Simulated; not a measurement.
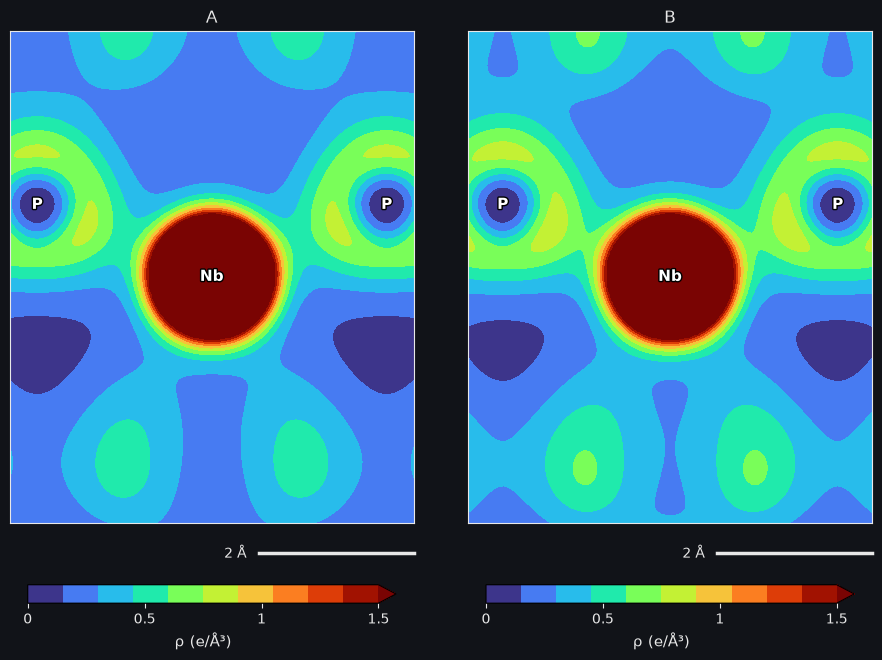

NbP. The valence charge density (pseudo) of two cells that differ in size and shape, on the (001) plane of each (indices in the axes of the calculation cell), at one length scale and on one colour scale: A has 14.3 Å³ an atom and B 13.2.

Space group I4₁md; a cell that goes back to a database of computed crystals (as listed there, or changed since), not necessarily the ambient phase.

The calculation used DFT PBEsol, scalar-relativistic, plane waves, PAW.

The larger cell:

```
Nb P
1.0
    -3.18744    3.18744    0.00000
     1.59372   -1.59372    5.64519
     0.00000    3.18744    0.00000
Nb P
2 2
Direct
  0.75019 0.50037 0.00000
  0.00019 0.00037 0.50000
  0.33244 0.66488 0.00000
  0.58244 0.16488 0.50000
```

The smaller cell: a = 4.320 Å, b = 6.044 Å, c = 3.055 Å, α = 104.64°, β = 45.00°, γ = 110.94°.

### What changes from the larger cell to the smaller?

From the larger cell to the smaller, the shortest Nb–P contact goes from 2.44 to 2.35 Å, and the density at its midpoint from 0.53 to 0.62 e/Å³; the pressure goes from 21 to 52 GPa.

Of two timed runs behind this (PBEsol single point; inputs of 4 atoms), the shorter took 22 s of wall time and the longer 24 s, on 2 threads of Intel Xeon 6975P-C (Granite Rapids). The hosts were shared, and the program was a development build.
